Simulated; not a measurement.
# Run report: ZrN, single-point calculation

- system: ZrN (8 atoms in the cell)
- method: DFT, PBE, plane waves, PAW, Ueff = 5 eV on Zr d

The structure derives from a Materials Project entry. The run did not end well.

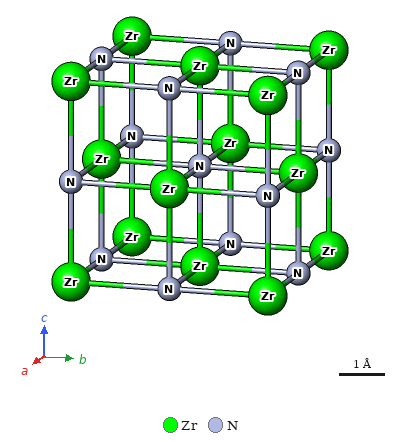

Figure 1. The structure as given in the input (ball-and-stick view of the cell of the calculation, seen slightly off an axis). Near neighbours in the crystal (not all of them lie inside the picture): Zr has 6 N at 2.30 Å; N has 6 Zr at 2.30 Å.

Input file:
```yaml
crystal:
  lattice:
    - [4.5947005461, 0.0, 0.0]
    - [0.0, -4.5947005461, 0.0]
    - [0.0, 0.0, -4.5947005461]
  atoms:
    - { symbol: Zr, position: [0.0, 0.0, 0.0] }
    - { symbol: Zr, position: [0.5, 0.5, 0.0] }
    - { symbol: Zr, position: [0.5, 0.0, 0.5] }
    - { symbol: Zr, position: [0.0, 0.5, 0.5] }
    - { symbol: "N", position: [0.5, 0.0, 0.0] }
    - { symbol: "N", position: [0.0, 0.5, 0.0] }
    - { symbol: "N", position: [0.0, 0.0, 0.5] }
    - { symbol: "N", position: [0.5, 0.5, 0.5] }
  symmetry: { detect: false }
basis:
  ecutwfc: 420
kpoints:
  mp_grid: { grid: [8, 8, 8] }
hamiltonian:
  xc: pbe
  hubbard: { sites: [{ species: Zr, l: d, u_eff: 5.0 }], double_counting: fll }
scf:
  occupations: { method: gaussian, width: 0.1 }
output:
  forces: true
  eigenvalues: true
  stress: true
```

Launch command:
```bash
dft run input.yaml --threads 1 --pin off --max-ram 2560MiB --backend cpu --events-out ev --progress --plain --runs-dir out
```

Output:
```
Zr: projections on atomic orbitals take those of the free atom [Ar 3d10] 4s2 4p6 4d2 5s2, of charge +0.00 (hamiltonian.pseudopotentials.projection_atoms); the dataset's partial waves leave at most 4.4e-6 of an orbital's norm unspanned inside its sphere
N: projections on atomic orbitals take those of the free atom [He] 2s2 2p3, of charge +0.00 (hamiltonian.pseudopotentials.projection_atoms); the dataset's partial waves leave at most 9.3e-9 of an orbital's norm unspanned inside its sphere
Engine: dft, x86_64-unknown-linux-gnu
Pseudopotentials: kind: paw
Pseudopotential: Zr, paw, valence charge 12, recommended cutoff 420 eV (normal), Zr.paw
Pseudopotential: N, paw, valence charge 5, recommended cutoff 420 eV (normal), N.paw
Functional definition: PBE
  parameter kappa = 0.804
  parameter beta = 0.06672455060314922
  exchange = pbe_x(kappa = kappa, mu = beta*pi^2/3)
  correlation = pbe_c(beta = beta)
Crystal: 8 atoms, lattice volume = 97.000 Å³
Basis set: ecut = 420 eV, 1863 PW (Γ), exchange–correlation on 64×64×64 points (8 copies of the dense FFT grid, shifted against one another)
Bands: 42, of which v1, the nominal top of the filled ones, is band 34 counted from 1 (33 counted from 0)
Symmetry: 1 space group operations
k-points: 260 of 512 (time reversal used)
Non-local potential: Zr, projectors of the file, l = 0: 3, l = 1: 2, l = 2: 2, l = 3: 2
Non-local potential: N, projectors of the file, l = 0: 2, l = 1: 2, l = 2: 1
PAW form: soft (Blöchl's): semilocal exchange-correlation on the pseudo side does not see the compensation charge
PAW one-centre angular grid: Zr, 590 points (default); XC on 64 Gauss nodes
PAW one-centre angular grid: N, 110 points (default); XC on 64 Gauss nodes
Initial density: superposition of atomic densities (chi_scale 0.1, normalization cell, long waves of neutral atoms under a Hubbard term (reshape's long-wave potential 0.00 eV rms, cloud 2.46 Å wide))
Initial wavefunctions: pseudopotential atomic-orbital guess
Functional: x = pbe(κ = 0.804, μ = 0.2195149727645171), c = pbe(β = 0.06672455060314922)
SCF iter   1: F=—  HF=-18266.392515 eV  |F-HF|=—  |Δ(HF+E_count)|=         —  Δρ=7.41e-2  dr2=7.50e0  ethr=3.10e-3  ⟨swp⟩=5.3  Hψ=41324  notcnv=0
preconditioner: auto → Kerker (q_TF=auto, 2.571 Å⁻¹)  [metal: Δε(μ)=0.040 eV  Ē_g=10.086 eV  σ=0.100 eV  W_gap=0.22  n_scr=26 (ndim 8)  ℏωp=22.6 eV  f_vac=0.000  D(μ)=2.60/eV (n_scr^D=18)]
SCF iter   2: F=—  HF=-18264.973639 eV  |F-HF|=—  |Δ(HF+E_count)|=    1.42e0  Δρ=3.03e-2  dr2=5.44e-1  ethr=3.10e-3  ⟨swp⟩=2.8  Hψ=19517  notcnv=0  defer=715
SCF iter   3: F=—  HF=-18265.107323 eV  |F-HF|=—  |Δ(HF+E_count)|=   1.34e-1  Δρ=1.64e-2  dr2=1.19e-1  ethr=8.01e-4  ⟨swp⟩=2.1  Hψ=15396  notcnv=0  defer=709
SCF iter   4: F=—  HF=-18265.151307 eV  |F-HF|=—  |Δ(HF+E_count)|=   4.40e-2  Δρ=1.67e-3  dr2=2.41e-3  ethr=1.75e-4  ⟨swp⟩=2.0  Hψ=15130  notcnv=0  defer=709
SCF iter   5: F=—  HF=-18265.152034 eV  |F-HF|=—  |Δ(HF+E_count)|=   7.28e-4  Δρ=2.64e-4  dr2=5.75e-5  ethr=3.54e-6  ⟨swp⟩=2.0  Hψ=14693  notcnv=0  defer=709
SCF iter   6: F=—  HF=-18265.152048 eV  |F-HF|=—  |Δ(HF+E_count)|=   1.38e-5  Δρ=7.93e-5  dr2=5.96e-6  ethr=8.45e-8  ⟨swp⟩=2.3  Hψ=19590  notcnv=0  defer=709
SCF iter   7: F=—  HF=-18265.152048 eV  |F-HF|=—  |Δ(HF+E_count)|=   9.48e-8  Δρ=1.36e-5  dr2=1.47e-7  ethr=8.76e-9  ⟨swp⟩=2.0  Hψ=14838  notcnv=0  defer=709
```

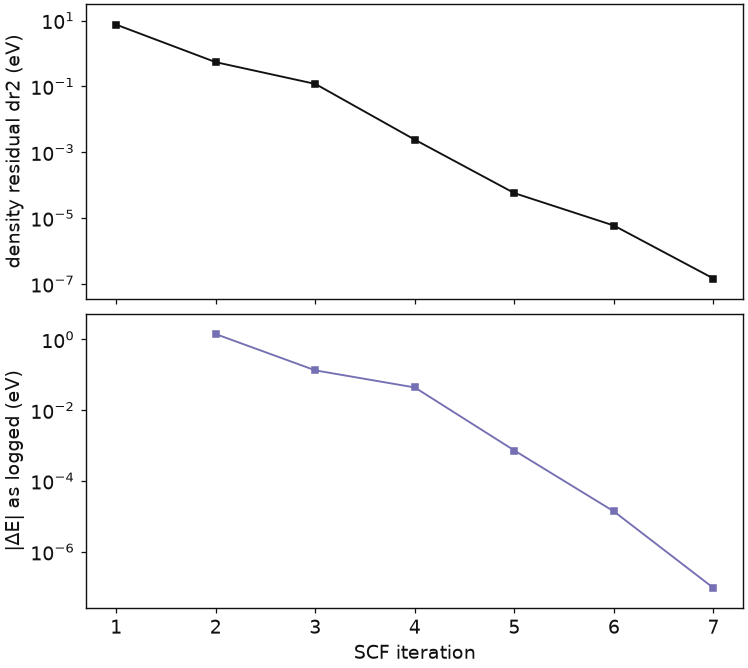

Figure 2. Convergence of the self-consistent field: density residual dr2 and size of the energy change against the SCF iteration. The run ended after 7 iterations.

```
Error: SIGTERM received: cancelled by the caller after 7 completed SCF iterations
```

Outcome:

```json
{"quantity": "outcome", "value": "stopped at the time limit"}
{"quantity": "space group (tolerance 0.01 Å)", "value": "Fm-3m (225)"}
{"quantity": "hardware", "value": "1 thread of Intel Xeon (Sapphire Rapids), 64 GiB of memory available, shared host"}
{"quantity": "wall time", "value": "49 s"}
{"quantity": "peak memory", "value": "1.3 GiB"}
```

What went wrong:

Settings chosen away from the usual ones: hamiltonian.hubbard set to {"sites": [{"species": "Zr", "l": "d", "u_eff": 5.0}], "double_counting": "fll"}; crystal.symmetry set to {"detect": false}. The run was cut off by its time limit, so the output is incomplete.
